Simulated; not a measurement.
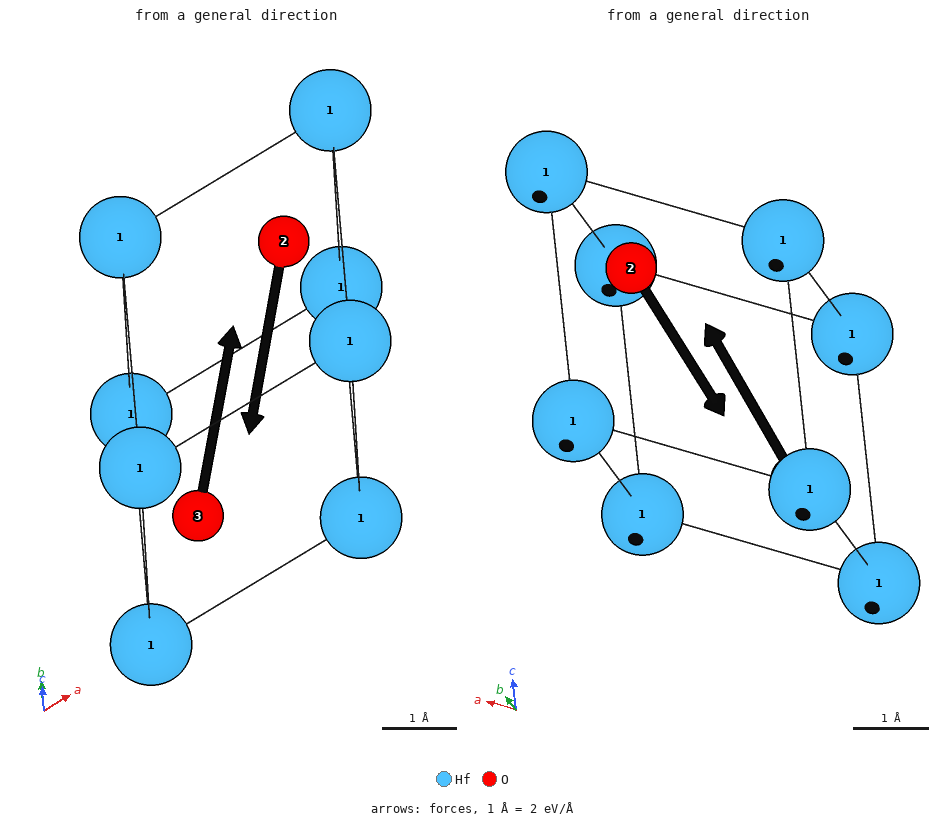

Spheres-only representation of a periodic structure, projected from two general directions. The parallelepiped is the cell (the run's own, in a reduced setting). The arrows are the computed forces on the atoms.

System: HfO2. All computed values are from DFT PBEsol, scalar-relativistic, plane waves, PAW. Settings: E_cut = 420 eV, k-points about 0.30 Å⁻¹ apart, Gaussian smearing of 0.02 eV, no spin polarisation.

### Are the atoms in equilibrium?

No. The atoms still feel forces of up to about 4.7 eV/Å, far above a usual threshold of 0.01 to 0.03 eV/Å.

### Name the atom under the greatest force.

O2 and O3, about 4.7 eV/Å.

The initial geometry was a structure as deposited in the Crystallography Open Database. The cell was then strained or its atoms displaced on purpose. It was run through an electronic-structure code as a DFT input.

The PBEsol single point behind this (3 atoms in its input) took 25 s (wall time) on one thread (processor not recorded). The command was `dft run input.yaml --threads 1 --pin off --max-ram 1331MiB --backend cpu --events-out ev --progress --plain --runs-dir out`. The program was a development build.
